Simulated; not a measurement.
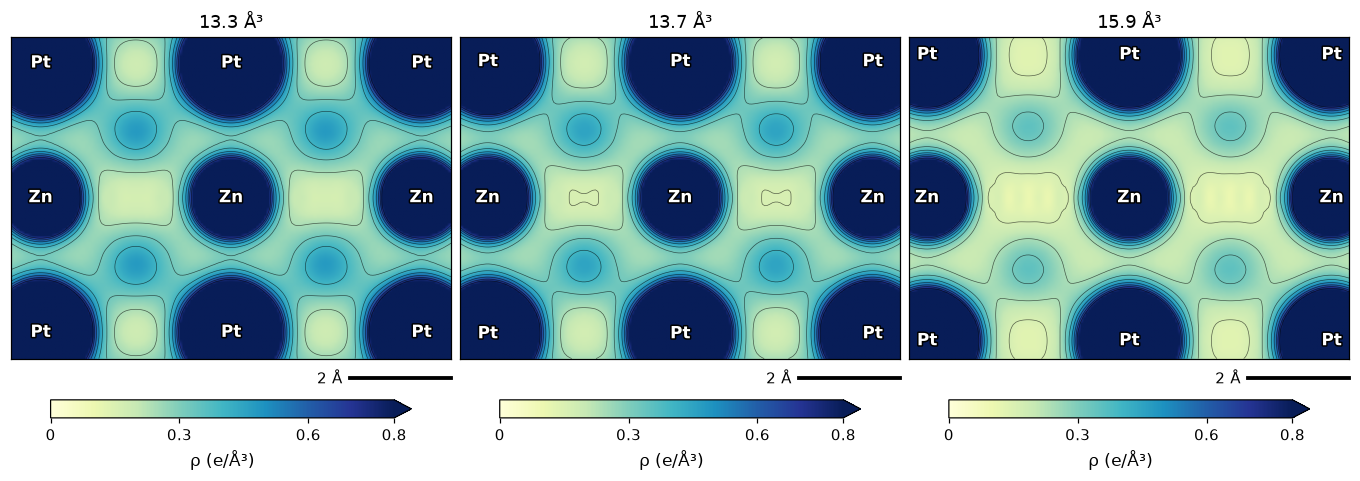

ZnPt3. The valence charge density (pseudo) of cells scaled evenly to different volumes (given per atom above each panel), on the (101) plane of each (indices in the axes of the cell below), at one length scale and on one colour scale.

These are results of DFT PBEsol, scalar-relativistic, plane waves, PAW, not measurements.

The largest cell:

```
CELL_PARAMETERS angstrom
3.99093 0.00000 0.00000
0.00000 3.99093 0.00000
0.00000 0.00000 3.99093
ATOMIC_POSITIONS crystal
Zn 0.00000 0.00000 0.00000
Pt 0.00000 0.50000 0.50000
Pt 0.50000 0.00000 0.50000
Pt 0.50000 0.50000 0.00000
```

| volume (Å³/atom) | Zn–Pt contact in the plane (Å) | ρ at its midpoint (e/Å³) | pressure (GPa) | 
| --- | --- | --- | --- |
| 13.27 | 2.658 | 0.352 | 28.6 | 
| 13.69 | 2.685 | 0.334 | 17.5 | 
| 15.43 | 2.795 | ? | ? | 
| 15.89 | 2.822 | 0.260 | −17.2 | 

What values belong in the row with question marks?

Over the known rows ln ρ falls by 1.84 per Å of Zn–Pt distance (a least-squares line), which gives 0.273 e/Å³ at 2.795 Å; the calculation gives 0.273 e/Å³. For the pressure, a straight line in volume between the neighbouring rows gives −9.9 GPa; the calculation gives −12.4, lower because pressure rises ever faster on compression.

Time and hardware: 4 timed runs behind this (PBEsol single point; inputs of 4 atoms) took 17 to 21 s of wall time each, on one thread of Arm Neoverse V1. Launch command: `dft run input.yaml --threads 1 --pin off --max-ram 2560MiB --backend cpu --events-out ev --progress --plain --runs-dir out`. The hosts were shared with other jobs. The program was a development build.
